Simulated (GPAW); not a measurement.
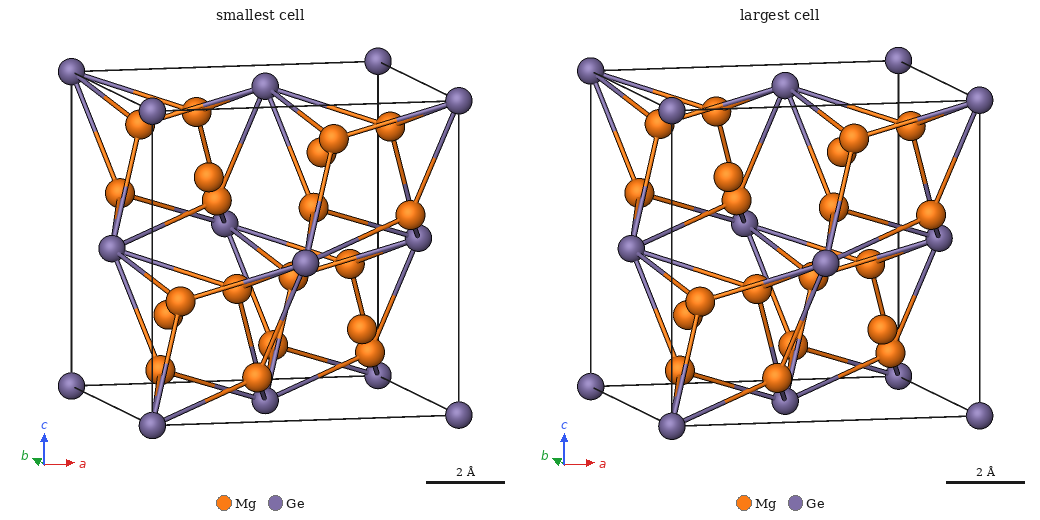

Mg₅Ge, space group F-43m (No. 216), relaxed (cell and atoms, zero pressure) with five choices of dispersion term on top of PBEsol; the smallest and the largest of the relaxed conventional cells are drawn to one scale (sticks follow a distance rule). The start was a structure listed in the Materials Project. It needn't be the stable form of this composition.

Alike in all runs: GPAW 26.7.0; functional PBEsol; potentials PAW data sets generated in the run's folder for this functional; cutoff 800 eV; k mesh 4 × 4 × 4 on the run's cell of 6 atoms; occupations fermi-dirac, width 0.05 eV; no spin polarisation; no spin-orbit coupling. All runs are metallic.

```tsv
level	volume (Å³/atom)	a (Å)
D3(BJ)-ATM	22.54	8.148
D3	?	?
D4	22.72	8.170
none	22.54	8.148
D3(BJ)	22.53	8.146
```

Question: What does D3 give?

Answer: Volume 22.81 Å³/atom; a 8.180 Å. That is the largest volume of all.

Question: Order the levels by the relaxed volume, smallest first.

Answer: D3(BJ) (22.53 Å³/atom), D3(BJ)-ATM and none (22.54 Å³/atom), D4 (22.72 Å³/atom), D3 (22.81 Å³/atom). Rows within a few tenths of a per cent can't be told apart.

Caveat: the grids may change between steps; pairwise dispersion terms can overbind metals strongly.

Cost: 5 timed runs behind this (inputs of 6 atoms) took 90 s to 3.1 min of wall time each (median 2.4 min), on one thread of Intel Xeon Platinum 8375C (Ice Lake). For example: PBEsol+D3 cell relaxation, 90 s; PBEsol cell relaxation, 2.4 min; PBEsol+D3(BJ) cell relaxation, 2.4 min; PBEsol+D4 cell relaxation, 3.1 min. Each time covers all that its run computed. The hosts were shared, so the times are rough.
